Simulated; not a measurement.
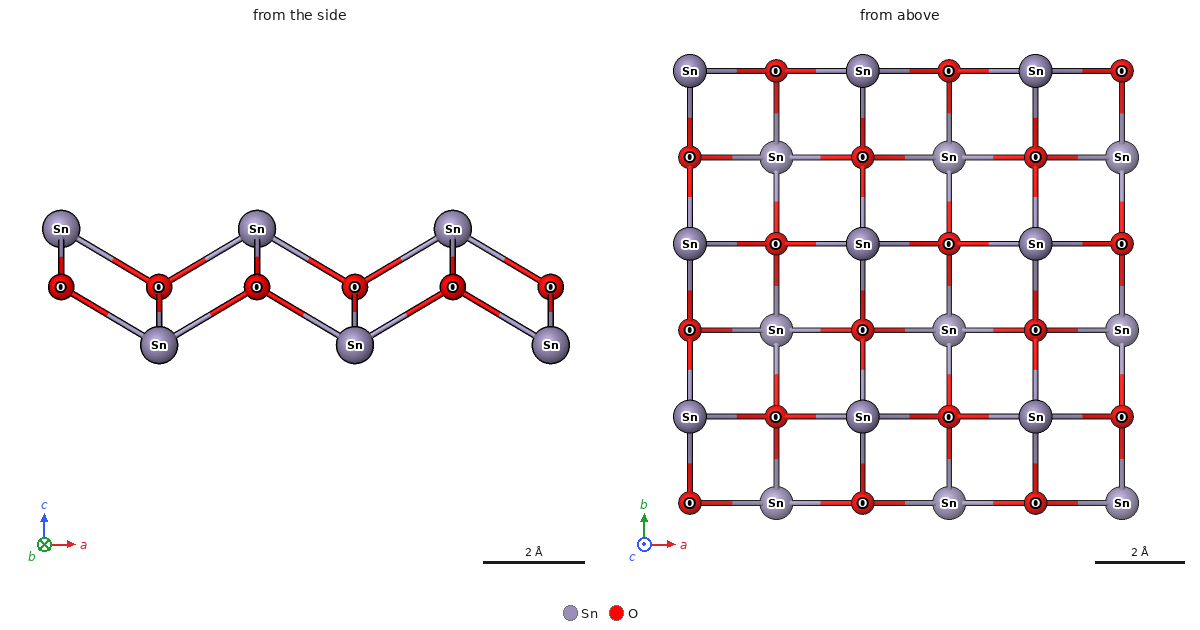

A ball-and-stick picture of a periodic sheet, seen from the side and from above. The surface normal points up in side views; the vacuum is left out. 3×3 cells are drawn in the plane, with atoms at the edges repeated.

The cell holds 2 Sn, 2 O.

Q: Which species face the vacuum on either side?

A: The top face ends in Sn, the bottom face in Sn. The two faces are alike.

Q: Give the thickness from the bottom atom to the top atom.

A: About 2.3 Å from the lowest to the highest atom.

Q: Count the planes and say what each contains, starting at the top.

A: Three planes: Sn / O / Sn.

Q: Describe the bonded network.

A: About every Sn there are four O at about 2.3 Å. Each O atom is coordinated by four Sn in a distorted tetrahedral arrangement at about 2.3 Å. The contacts within bonding distance build SnO layers parallel to the surface.

Its origin is a structure based on an entry of the Materials Project, from which a slab or single sheet was cut. The cell was then strained or its atoms displaced on purpose. The atoms were relaxed in a fixed cell with the program, DFT PBE+D3(BJ), scalar-relativistic, plane waves, PAW.

Run time: the PBE+D3(BJ) relaxation behind this (4 atoms in its input) took 44 s on 2 threads of Arm Neoverse N1, with a peak memory of 0.65 GiB. The command was `dft run input.yaml --threads 2 --pin off --max-ram 5120MiB --backend cpu --events-out ev --progress --plain --runs-dir out`. The host was shared, and the program was a development build.
